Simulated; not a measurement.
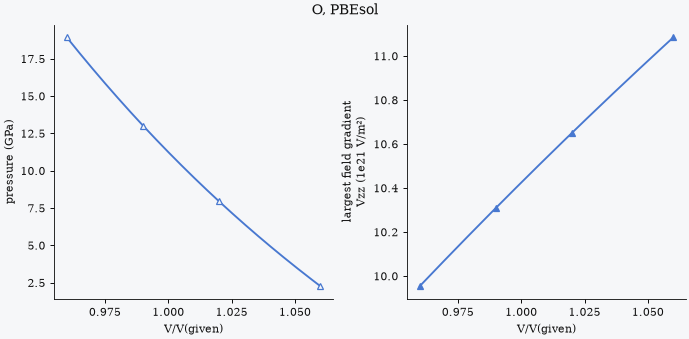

The picture above shows the pressure and largest field gradient Vzz against V/V(given) for O, space group P6_3/mmc (No. 194).

Cell as given: a = 2.561 Å, b = 2.561 Å, c = 6.575 Å, α = 90.00°, β = 90.00°, γ = 120.00°; 4 atoms.

Calculation: periodic Kohn-Sham DFT of a crystal at fixed atoms, scaled to the stated factor times the given cell; pressure positive in compression. Level: PBEsol.

- method: all-electron PAW
- relativity: scalar
- k mesh: 13×13×5
- occupations: Fermi–Dirac
- smearing width: 0.03 eV
- nucleus: Gaussian

V(given) is 9.34 Å³/atom.

Read off the course of the pressure.

Answer. It falls from 18.9 GPa at V/V(given) 0.96 to 2.3 GPa at 1.06.

What does the largest field gradient Vzz do across the range?

Answer. It rises from 9.954 1e21 V/m² at V/V(given) 0.96 to 11.084 1e21 V/m² at 1.06.

Keep in mind: a lower magnetic state may exist; no gap: field gradients move with the k mesh; the volumes run don't bracket the minimum of the energy, so any equilibrium value is extrapolated; the atomic fractions, and in a volume scan the shape, are frozen while scaling, which makes layered, chain and framework solids too stiff.

Timing: 4 timed runs behind this (inputs of 4 atoms) needed 18 to 19 s of wall time each, on one thread of Arm Neoverse V2. Launch command: `dft run input.yaml --threads 1 --pin off --max-ram 4096MiB --backend cpu --events-out ev --progress --plain --runs-dir out`. The hosts were shared, so the times are rough. The program was a development build.
